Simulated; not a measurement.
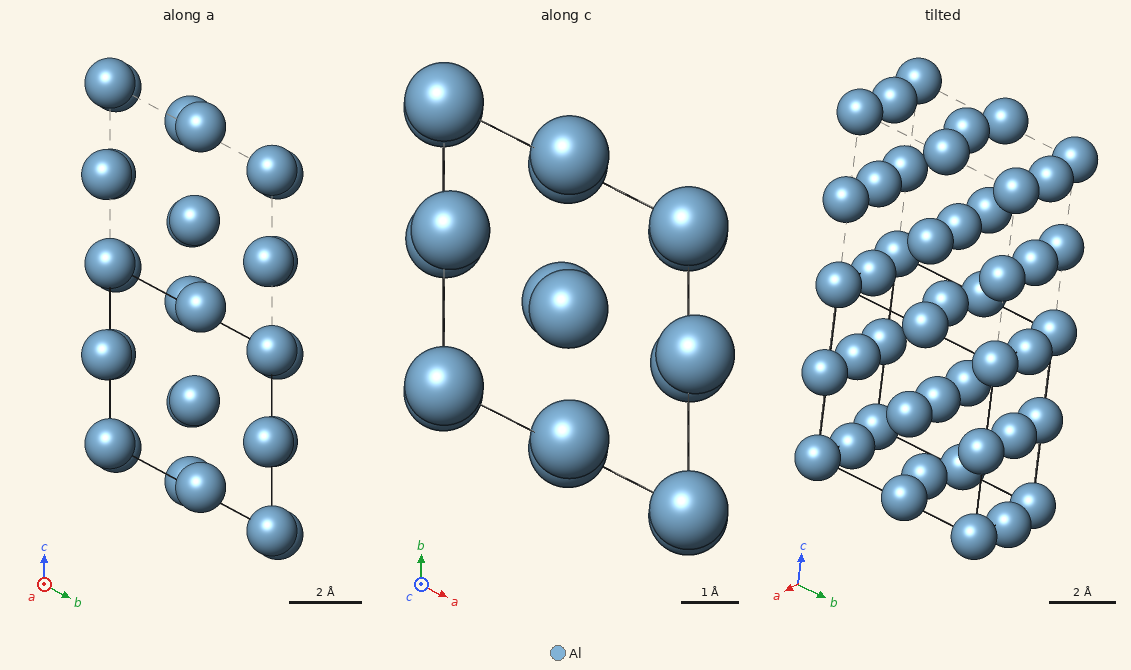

Spheres-only drawing of the structure, looking along the a axis, along the c axis and slightly off an axis. The unit cell (solid box) is repeated to 1×1×2 cells. Cell: a = 5.226 Å, b = 5.355 Å, c = 5.371 Å, α = 108.93°, β = 110.54°, γ = 106.68°.

State composition, symmetry and coordination.

The element is aluminium. No point symmetry survives, so the space group is P1. It is a distorted form of a body-centred cubic structure, space group Im-3m (No. 229) within 0.45 Å: body-centred cubic (W type). The cell holds eight atoms.

The structure was taken from a structure listed in the Materials Project. The cell was then strained or its atoms displaced on purpose. It went into a calculation with the program.

At this level of theory the run's own cell isn't at rest (compressed, at 13 GPa and force components up to 2.2 eV/Å), so its distances can differ from those at equilibrium, the more so the softer the solid.

The r2SCAN single point behind this (8 atoms in its input) took 6.7 min (wall time) on 2 threads of Intel Xeon at 2.5 GHz (Skylake/Cascade Lake), with a peak memory of 3.6 GiB. The host was shared, so the time is rough. The program was a development build.
